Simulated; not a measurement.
## Single-point calculation, with input and output: MgO (part 1 of 2)

System: MgO (48 atoms in the cell).
Method: DFT PBE, scalar-relativistic, plane waves, PAW, no spin polarisation.

The structure derives from a Materials Project entry.

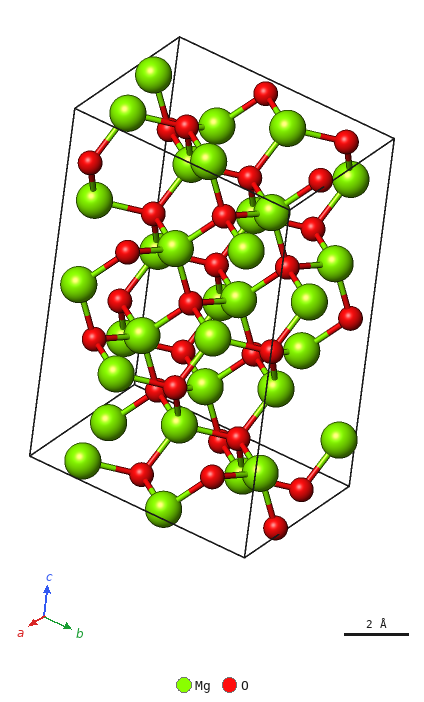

Figure 1. The input geometry (ball-and-stick view of the cell of the calculation, seen slightly off an axis). An atom can appear more than once, as a periodic image.

### The input
```yaml
crystal:
  lattice:
    - [-4.96168, 2.864628, -4.982882]
    - [4.96168, -2.864628, -4.982882]
    - [-4.96168, -8.593883, 4.982881]
  atoms:
    - { symbol: Mg, position: [0.99892, 0.832254, 0.833333] }
    - { symbol: Mg, position: [0.49892, 0.332254, 0.833333] }
    - { symbol: Mg, position: [0.165586, 0.49892, 0.666667] }
    - { symbol: Mg, position: [0.665586, 0.99892, 0.666667] }
    - { symbol: Mg, position: [0.332253, 0.165587, 0.5] }
    - { symbol: Mg, position: [0.832253, 0.665587, 0.5] }
    - { symbol: Mg, position: [0.49892, 0.832254, 0.333333] }
    - { symbol: Mg, position: [0.99892, 0.332254, 0.333333] }
    - { symbol: Mg, position: [0.665586, 0.49892, 0.166667] }
    - { symbol: Mg, position: [0.165586, 0.99892, 0.166667] }
    - { symbol: Mg, position: [0.832253, 0.165587, 0.0] }
    - { symbol: Mg, position: [0.332253, 0.665587, 0.0] }
    - { symbol: Mg, position: [0.582254, 0.74892, 0.833333] }
    - { symbol: Mg, position: [0.082254, 0.24892, 0.833333] }
    - { symbol: Mg, position: [0.74892, 0.415586, 0.666667] }
    - { symbol: Mg, position: [0.24892, 0.915586, 0.666667] }
    - { symbol: Mg, position: [0.915587, 0.082253, 0.5] }
    - { symbol: Mg, position: [0.415587, 0.582253, 0.5] }
    - { symbol: Mg, position: [0.082254, 0.74892, 0.333333] }
    - { symbol: Mg, position: [0.582254, 0.24892, 0.333333] }
    - { symbol: Mg, position: [0.24892, 0.415586, 0.166667] }
    - { symbol: Mg, position: [0.74892, 0.915586, 0.166667] }
    - { symbol: Mg, position: [0.415587, 0.082253, 0.0] }
    - { symbol: Mg, position: [0.915587, 0.582253, 0.0] }
    - { symbol: O, position: [0.79878, 0.632114, 0.833333] }
    - { symbol: O, position: [0.29878, 0.132114, 0.833333] }
    - { symbol: O, position: [0.965446, 0.29878, 0.666667] }
    - { symbol: O, position: [0.465446, 0.79878, 0.666667] }
    - { symbol: O, position: [0.132113, 0.965447, 0.5] }
    - { symbol: O, position: [0.632113, 0.465447, 0.5] }
    - { symbol: O, position: [0.29878, 0.632114, 0.333333] }
    - { symbol: O, position: [0.79878, 0.132114, 0.333333] }
    - { symbol: O, position: [0.465446, 0.29878, 0.166667] }
    - { symbol: O, position: [0.965446, 0.79878, 0.166667] }
    - { symbol: O, position: [0.632113, 0.965447, 0.0] }
    - { symbol: O, position: [0.132113, 0.465447, 0.0] }
    - { symbol: O, position: [0.382114, 0.54878, 0.833333] }
    - { symbol: O, position: [0.882114, 0.04878, 0.833333] }
    - { symbol: O, position: [0.54878, 0.215446, 0.666667] }
    - { symbol: O, position: [0.04878, 0.715446, 0.666667] }
    - { symbol: O, position: [0.715447, 0.882113, 0.5] }
    - { symbol: O, position: [0.215447, 0.382113, 0.5] }
    - { symbol: O, position: [0.882114, 0.54878, 0.333333] }
    - { symbol: O, position: [0.382114, 0.04878, 0.333333] }
    - { symbol: O, position: [0.04878, 0.215446, 0.166667] }
    - { symbol: O, position: [0.54878, 0.715446, 0.166667] }
    - { symbol: O, position: [0.215447, 0.882113, 0.0] }
    - { symbol: O, position: [0.715447, 0.382113, 0.0] }
basis:
  ecutwfc: 420
  fft_grid_basis: typed
kpoints:
  mp_grid: { grid: [2, 2, 2] }
hamiltonian:
  xc: pbe
  pseudopotentials: { kind: paw }
scf:
  occupations: { method: gaussian, width: 0.05 }
output:
  forces: true
  stress: false
  eigenvalues: true
  bader: false
  write_density: true
  volumetric_format: npy
```

Hardware: 4 threads of Arm Neoverse N1, 98 GiB of memory available, shared host.

Launched with:
```bash
dft run input.yaml --threads 4 --pin off --max-ram 10240MiB --backend cpu --events-out ev --progress --plain --runs-dir out
```

### What the program printed
```
Warning: the atoms were moved onto the symmetric positions of the space group found under crystal.symmetry.tolerance 1.0e-5 (fractional; no operation is sought that the atoms, as they stand in a round, miss by more than twice it, and no atom is moved by as much as it), and the run uses the moved positions. Before a round's move an operation carried an atom to 1.20e-5 Å from where it should land, the largest such distance. Atom 0 (counting from 0) moved farthest, by 5.98e-6 Å; the longest move in fractions of the cell, of whichever atom, is 0.05 of the tolerance, in 1 round. To run the atoms as typed, lower crystal.symmetry.tolerance until the operations that they miss are no longer found, or set crystal.symmetry.detect: false (a key that needs symmetry detection or time reversal refuses this as the deck is read). The positions used, in the order of the run's atom list: position: [0.9989196666666667, 0.8322536666666667, 0.8333333333333334]; position: [0.49891966666666665, 0.33225366666666667, 0.8333333333333334]; position: [0.16558633333333334, 0.49892033333333335, 0.6666666666666666]; position: [0.6655863333333334, 0.9989203333333333, 0.6666666666666666]; position: [0.332253, 0.165587, 0.5]; position: [0.832253, 0.665587, 0.5]; position: [0.49891966666666665, 0.8322536666666667, 0.3333333333333333]; position: [0.9989196666666667, 0.33225366666666667, 0.3333333333333333]; position: [0.6655863333333334, 0.49892033333333335, 0.16666666666666666]; position: [0.16558633333333334, 0.9989203333333333, 0.16666666666666666]; position: [0.832253, 0.165587, 0.0]; position: [0.332253, 0.665587, 0.0]; position: [0.5822536666666667, 0.7489196666666667, 0.8333333333333334]; position: [0.08225366666666667, 0.24891966666666665, 0.8333333333333334]; position: [0.7489203333333334, 0.41558633333333334, 0.6666666666666666]; position: [0.24892033333333335, 0.9155863333333334, 0.6666666666666666]; position: [0.915587, 0.082253, 0.5]; position: [0.415587, 0.582253, 0.5]; position: [0.08225366666666667, 0.7489196666666667, 0.3333333333333333]; position: [0.5822536666666667, 0.24891966666666665, 0.3333333333333333]; position: [0.24892033333333335, 0.41558633333333334, 0.16666666666666666]; position: [0.7489203333333334, 0.9155863333333334, 0.16666666666666666]; position: [0.415587, 0.082253, 0.0]; position: [0.915587, 0.582253, 0.0]; position: [0.7987796666666667, 0.6321136666666667, 0.8333333333333334]; position: [0.2987796666666667, 0.13211366666666668, 0.8333333333333334]; position: [0.9654463333333334, 0.2987803333333333, 0.6666666666666666]; position: [0.46544633333333335, 0.7987803333333333, 0.6666666666666666]; position: [0.132113, 0.965447, 0.5]; position: [0.632113, 0.465447, 0.5]; position: [0.2987796666666667, 0.6321136666666667, 0.3333333333333333]; position: [0.7987796666666667, 0.13211366666666668, 0.3333333333333333]; position: [0.46544633333333335, 0.2987803333333333, 0.16666666666666666]; position: [0.9654463333333334, 0.7987803333333333, 0.16666666666666666]; position: [0.632113, 0.965447, 0.0]; position: [0.132113, 0.465447, 0.0]; position: [0.3821136666666667, 0.5487796666666667, 0.8333333333333334]; position: [0.8821136666666667, 0.04877966666666669, 0.8333333333333334]; position: [0.5487803333333333, 0.21544633333333335, 0.6666666666666666]; position: [0.04878033333333335, 0.7154463333333334, 0.6666666666666666]; position: [0.715447, 0.882113, 0.5]; position: [0.215447, 0.382113, 0.5]; position: [0.8821136666666667, 0.5487796666666667, 0.3333333333333333]; position: [0.3821136666666667, 0.04877966666666669, 0.3333333333333333]; position: [0.04878033333333335, 0.21544633333333335, 0.16666666666666666]; position: [0.5487803333333333, 0.7154463333333334, 0.16666666666666666]; position: [0.215447, 0.882113, 0.0]; position: [0.715447, 0.382113, 0.0]; The lattice was moved too: crystal.lattice keeps the space group found at crystal.symmetry.tolerance 1.0e-5 only nearly: the operation that it misses by the most changes a squared length by the fraction 3.89e-7. The run uses the lattice that is a stretch of the typed one, with no rotation, onto the one that keeps every operation to a double's rounding (on a very oblique basis the stretch itself rounds by more); the deck's lattice vector that moved farthest moved by 9.96e-7 Å. To run the lattice as typed, set crystal.symmetry.tolerance under 2.01e-7, the least fraction by which an operation that the lattice misses changes a squared length (the same key also sets how far an atom may lie from its image, so lowering it can lose operations that the atoms keep only within it), or set crystal.symmetry.detect: false, as for the atoms. crystal.lattice made exact, in Å and degrees: [[-4.9616801124932, 2.8646278051560934, -4.982882000000005], [4.9616803635614914, -2.8646273702931233, -4.982881999999981], [-4.961680839616151, -8.593882805156106, 4.982881499999994]]. Pasted over the deck's crystal.lattice, beside positions in fractional coordinates, it runs the same cell (given as lengths and angles, that cell in the form's own orientation, a rigid turn of the misfit's size from the one run here, for which a checkpoint.post_process_only pass over this run's state can be refused: where this run relaxes nothing, give such a pass this deck's own crystal.lattice, as typed; behind a relaxation, as crystal.lattice, the state's own cell, identity.cell in its checkpoint.json), and a matrix so pasted ends this notice, except on a very skew basis of the lattice, where the rounding of the pasted numbers themselves can read as a misfit: the cell is then moved again, and that move is told again. The lattice as run is in this notice's lattice.as_run_ang field (Run.prep()["deck_notices"] in Python, the deck_notice line of an events file, deck_notices of dft run --dry-run=json, or deck_notices in record.json in the deck's checkpoint.write directory).
Engine: dft, aarch64-unknown-linux-gnu
Pseudopotentials: kind: paw
Pseudopotential: Mg, paw, valence charge 10, recommended cutoff 420 eV (normal), Mg.paw
Pseudopotential: O, paw, valence charge 6, recommended cutoff 420 eV (normal), O.paw
Functional definition: PBE
  parameter kappa = 0.804
  parameter beta = 0.06672455060314922
  exchange = pbe_x(kappa = kappa, mu = beta*pi^2/3)
  correlation = pbe_c(beta = beta)
Crystal: 48 atoms, lattice volume = 566.588 Å³
Basis set: ecut = 420 eV, 11139 PW (Γ), exchange–correlation on 108×108×150 points (8 copies of the dense FFT grid, shifted against one another)
Bands: 240, of which v1, the nominal top of the filled ones, is band 192 counted from 1 (191 counted from 0)
Symmetry: 48 space group operations
Space group: P63mc (ITA 186), of the structure as read, at distance tolerance 8.3e-5 Å
k-points: 5 of 8
Non-local potential: Mg, projectors of the file, l = 0: 3, l = 1: 2, l = 2: 1
Non-local potential: O, projectors of the file, l = 0: 2, l = 1: 2, l = 2: 1
PAW form: soft (Blöchl's): semilocal exchange-correlation on the pseudo side does not see the compensation charge
PAW one-centre angular grid: Mg, 110 points (default); XC on 64 Gauss nodes
PAW one-centre angular grid: O, 110 points (default); XC on 64 Gauss nodes
Initial density: superposition of atomic densities (neutral atoms: chi_scale 0, normalization atom), corrected by the library's trained network
Initial wavefunctions: pseudopotential atomic-orbital guess
Functional: x = pbe(κ = 0.804, μ = 0.2195149727645171), c = pbe(β = 0.06672455060314922)
SCF iter   1: F=—  HF=-59855.888220 eV  |F-HF|=—  |Δ(HF+E_count)|=         —  Δρ=9.95e-4  dr2=4.29e-3  ethr=1.77e-3  ⟨swp⟩=5.4  Hψ=4835  notcnv=0  defer=70
preconditioner: auto → Resta (q_TF=auto, 2.557 Å⁻¹)  ε∞=3.3  [insulator: Δε(μ)=3.472 eV  Ē_g=14.167 eV  σ=0.050 eV  W_gap=1.00  n_scr=168 (ndim 8)  ℏωp=21.6 eV  f_vac=0.035  D(μ)=0.00/eV (n_scr^D=0)  ε∞_Penn≈3.3]
SCF iter   2: F=—  HF=-59855.886696 eV  |F-HF|=—  |Δ(HF+E_count)|=   1.52e-3  Δρ=3.98e-4  dr2=5.34e-4  ethr=1.12e-6  ⟨swp⟩=2.2  Hψ=1861  notcnv=0  defer=158
SCF iter   3: F=—  HF=-59855.886452 eV  |F-HF|=—  |Δ(HF+E_count)|=   2.44e-4  Δρ=1.90e-4  dr2=1.79e-4  ethr=1.39e-7  ⟨swp⟩=2.4  Hψ=1618  notcnv=0  defer=78
automatic band count: iteration 3 solves 222 bands in place of 240: the levels show a gap, and the empty bands left out lie too high to hold charge; the band table lists the bands solved (type scf.n_extra_bands for more)
SCF iter   4: F=—  HF=-59855.886646 eV  |F-HF|=—  |Δ(HF+E_count)|=   1.94e-4  Δρ=3.89e-5  dr2=6.09e-6  ethr=4.65e-8  ⟨swp⟩=2.0  Hψ=1703  notcnv=0  defer=78
SCF iter   5: F=—  HF=-59855.887094 eV  |F-HF|=—  |Δ(HF+E_count)|=   4.48e-4  Δρ=9.99e-6  dr2=3.40e-7  ethr=1.58e-9  ⟨swp⟩=2.0  Hψ=1826  notcnv=0  defer=78
SCF iter   6: F=-59855.887094 eV  HF=-59855.887094 eV  |F-HF|=1.09e-8  |Δ(HF+E_count)|=   4.07e-8  Δρ=1.98e-6  dr2=1.61e-8  ethr=2.60e-11  ⟨swp⟩=9.2  Hψ=4466  notcnv=0
SCF 1 converged in 6 iterations: F = -59855.887094 eV  dr2 = 1.61e-8
  greatest PAW one-centre occupation: 1.000 electrons in one spin orbital (limit 2), on the Mg atom at site 23 (counted from 0), in its partial waves of l = 0
SCF converged after 6 iterations
Free energy (F): -59855.887094 eV
Harris-Foulkes:  -59855.887094 eV  (|F-HF|=1.09e-8)
Internal energy: -59855.887094 eV  (E = F + TS)
E sigma→0 (E₀):  -59855.887094 eV
Fermi energy:    6.817310 eV
--- Per-component energies (eV) ---
  E_band       = -8022.782853
  E_kinetic    = 6104.503954
  E_local      = -44766.250491  (includes V_loc(G=0)·N_el)
  E_nonlocal   = 3433.176724
  E_hartree    = 15955.997801
  E_xc         = -2510.508249
  E_vxc        = -3214.816402  (∫ρ·V_xc dr)
  E_paw        = -10797.194124  (= ΣΔE_a)
  E_vpaw       = -1491.456431  (= ΣTr[D̂ρ^β])
  E_aug_tail   = 0.059368  (compensation charges beyond the density's cutoff)
  E_ewald      = -27275.672076
  E_smearing   = -0.000000  (= −TS)
  E_closure    = -0.000000  (closes the sum)
  Σ components = -59855.887094   (vs F -59855.887094, Δ=0.00e0)
--- Forces (eV/Å), atoms counted from 1 ---
  atom   1  Mg     0.00010557    -0.00006095     0.00772882
  atom   2  Mg     0.00010557    -0.00006095     0.00772882
  atom   3  Mg     0.00010557    -0.00006095     0.00772882
  atom   4  Mg     0.00010557    -0.00006095     0.00772882
  atom   5  Mg     0.00010557    -0.00006095     0.00772882
  atom   6  Mg     0.00010557    -0.00006095     0.00772882
  atom   7  Mg     0.00010557    -0.00006095     0.00772882
  atom   8  Mg     0.00010557    -0.00006095     0.00772882
  atom   9  Mg     0.00010557    -0.00006095     0.00772882
  atom  10  Mg     0.00010557    -0.00006095     0.00772882
  atom  11  Mg     0.00010557    -0.00006095     0.00772882
  atom  12  Mg     0.00010557    -0.00006095     0.00772882
  atom  13  Mg    -0.00010557     0.00006095     0.00772882
  atom  14  Mg    -0.00010557     0.00006095     0.00772882
  atom  15  Mg    -0.00010557     0.00006095     0.00772882
  atom  16  Mg    -0.00010557     0.00006095     0.00772882
  atom  17  Mg    -0.00010557     0.00006095     0.00772882
  atom  18  Mg    -0.00010557     0.00006095     0.00772882
  atom  19  Mg    -0.00010557     0.00006095     0.00772882
  atom  20  Mg    -0.00010557     0.00006095     0.00772882
  atom  21  Mg    -0.00010557     0.00006095     0.00772882
  atom  22  Mg    -0.00010557     0.00006095     0.00772882
  atom  23  Mg    -0.00010557     0.00006095     0.00772882
  atom  24  Mg    -0.00010557     0.00006095     0.00772882
  atom  25  O      0.00007048    -0.00004069    -0.00774051
  atom  26  O      0.00007048    -0.00004069    -0.00774051
  atom  27  O      0.00007048    -0.00004069    -0.00774051
  atom  28  O      0.00007048    -0.00004069    -0.00774051
  atom  29  O      0.00007048    -0.00004069    -0.00774051
  atom  30  O      0.00007048    -0.00004069    -0.00774051
  atom  31  O      0.00007048    -0.00004069    -0.00774051
  atom  32  O      0.00007048    -0.00004069    -0.00774051
  atom  33  O      0.00007048    -0.00004069    -0.00774051
  atom  34  O      0.00007048    -0.00004069    -0.00774051
  atom  35  O      0.00007048    -0.00004069    -0.00774051
  atom  36  O      0.00007048    -0.00004069    -0.00774051
  atom  37  O     -0.00007048     0.00004069    -0.00774051
  atom  38  O     -0.00007048     0.00004069    -0.00774051
  atom  39  O     -0.00007048     0.00004069    -0.00774051
  atom  40  O     -0.00007048     0.00004069    -0.00774051
  atom  41  O     -0.00007048     0.00004069    -0.00774051
  atom  42  O     -0.00007048     0.00004069    -0.00774051
  atom  43  O     -0.00007048     0.00004069    -0.00774051
  atom  44  O     -0.00007048     0.00004069    -0.00774051
  atom  45  O     -0.00007048     0.00004069    -0.00774051
  atom  46  O     -0.00007048     0.00004069    -0.00774051
  atom  47  O     -0.00007048     0.00004069    -0.00774051
  atom  48  O     -0.00007048     0.00004069    -0.00774051
  max |Σ_I F_I| component: 2.81e-4 eV/Å
--- Band table (eV; the first three rows and the last of 5) ---
```

Run time: the run behind this (48 atoms in its input) took 15 s (wall time) on 4 threads of Arm Neoverse N1. The machine was shared, so the time is rough. The program was a development build.
